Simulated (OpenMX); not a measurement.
## A series of single points on ScTe

System: ScTe (P6₃/mmc, 4 atoms in the cell).
Method: Kohn-Sham DFT of a periodic cell, PBE, OpenMX 2013 PBE set, no spin polarisation (OpenMX 3.8.5).

The 7 runs differ only in the geometry, by an even scaling of the cell at fixed fractional positions. The structure derives from an entry of the Crystallography Open Database.

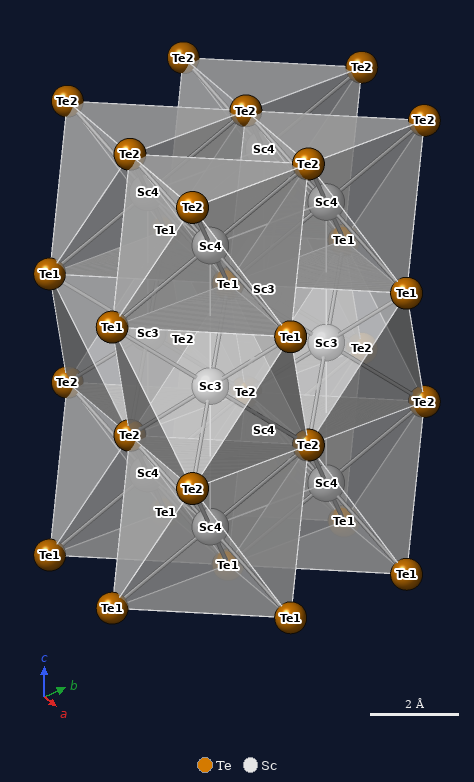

Figure 1. The structure of run 4 (polyhedral view of the cell of the calculation, seen at an oblique angle; polyhedra are completed across the faces of the cell; atoms are numbered from 1 in the order of the input).

### Input of run 4
```
System.CurrrentDirectory             ./
System.Name                          ScTe
DATA.PATH                            ./DFT_DATA13
level.of.stdout                      1
level.of.fileout                     0
Species.Number                       2
<Definition.of.Atomic.Species
  Te  Te7.0-s3p2d2f1         Te_PBE13
  Sc  Sc7.0-s3p2d2           Sc_PBE13
Definition.of.Atomic.Species>

Atoms.Number                         4
Atoms.SpeciesAndCoordinates.Unit     FRAC
<Atoms.SpeciesAndCoordinates
    1  Te    0.6666666667    0.3333333333    0.7500000000   8.000  8.000
    2  Te    0.3333333333    0.6666666667    0.2500000000   8.000  8.000
    3  Sc    0.0000000000    0.0000000000    0.5000000000   5.500  5.500
    4  Sc    0.0000000000    0.0000000000    0.0000000000   5.500  5.500
Atoms.SpeciesAndCoordinates>

Atoms.UnitVectors.Unit               Ang
<Atoms.UnitVectors
     4.1220000000    0.0000000000    0.0000000000
    -2.0610000000    3.5697567144    0.0000000000
     0.0000000000    0.0000000000    6.7350000000
Atoms.UnitVectors>

scf.XcType                           GGA-PBE
scf.SpinPolarization                 off
scf.ElectronicTemperature            580.226
scf.energycutoff                     500.0
scf.maxIter                          100
scf.EigenvalueSolver                 band
scf.Kgrid                            9 9 5
scf.Mixing.Type                      rmm-diisk
scf.Init.Mixing.Weight               0.05
scf.Min.Mixing.Weight                0.001
scf.Max.Mixing.Weight                0.3
scf.Mixing.History                   25
scf.Mixing.StartPulay                8
scf.criterion                        1.0e-8
scf.stress.tensor                    on
MD.Type                              nomd
```

Command:
```bash
openmx ScTe.dat -nt 1 > ScTe.std
```

Run 6 has the same physical settings and fractional positions; its lattice vectors (Å) are:
```
   4.176243    0.000000    0.000000
  -2.088122    3.616733    0.000000
   0.000000    0.000000    6.823629
```

### Results, with one run withheld

| run | volume per atom (Å³) | free energy per atom, from the lowest run given (meV) |
| --- | --- | --- |
| 1 | 23.289 | 73.51 |
| 2 | 23.785 | 48.29 |
| 3 | 24.280 | 28.98 |
| 4 | 24.776 | 14.97 |
| 5 | 25.271 | 5.81 |
| 6 | 25.767 | ? |
| 7 | 26.262 | 0.00 |

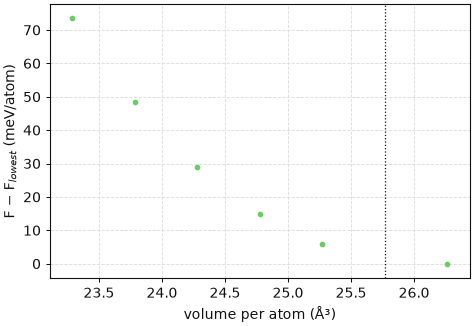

Figure 2. Free energy per atom of the runs given; the dotted line marks run 6.

What should run 6 give?

A cubic polynomial in V^(−2/3) (the Birch–Murnaghan form), fitted to the 6 runs given, misses them by at most 0.01 meV per atom. With x = V^(−2/3) − 0.11829 Å⁻², it reads F = 19.919 + 8457.5 x + 8.9879e+05 x² + 1.2467e+06 x³ (meV per atom). At run 6 it gives 0.94 meV per atom, and the run itself gives 0.99. The fit has its minimum at 26.139 Å³ per atom, where V d²F/dV² gives 61.9 GPa. Cell shape and fractional positions are held, so this is the stiffness under even scaling; the relaxed bulk modulus wasn't computed.

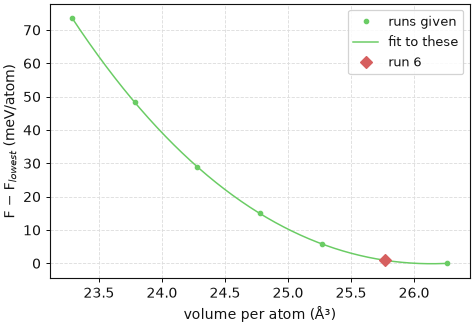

Figure 3. The fit and the withheld run.

### Some lines of the output (run 6)
```
[...]
  Cell_Volume =    695.527095298293 (Bohr^3)
        Total energy (Hartree) at MD = 1
   kloop=0
   kloop=1
   kloop=202
```

Notes: Points of doubt noted for this run: few d functions beyond semicore. With a small basis of atomic orbitals these values can differ much from converged plane-wave results.

Run times: 7 timed runs behind this (PBE single point; inputs of 4 atoms) needed 3.8 to 4.2 min of wall time each (median 4.1 min), on one thread of Arm Neoverse V1. The hosts were shared, so the times are rough.
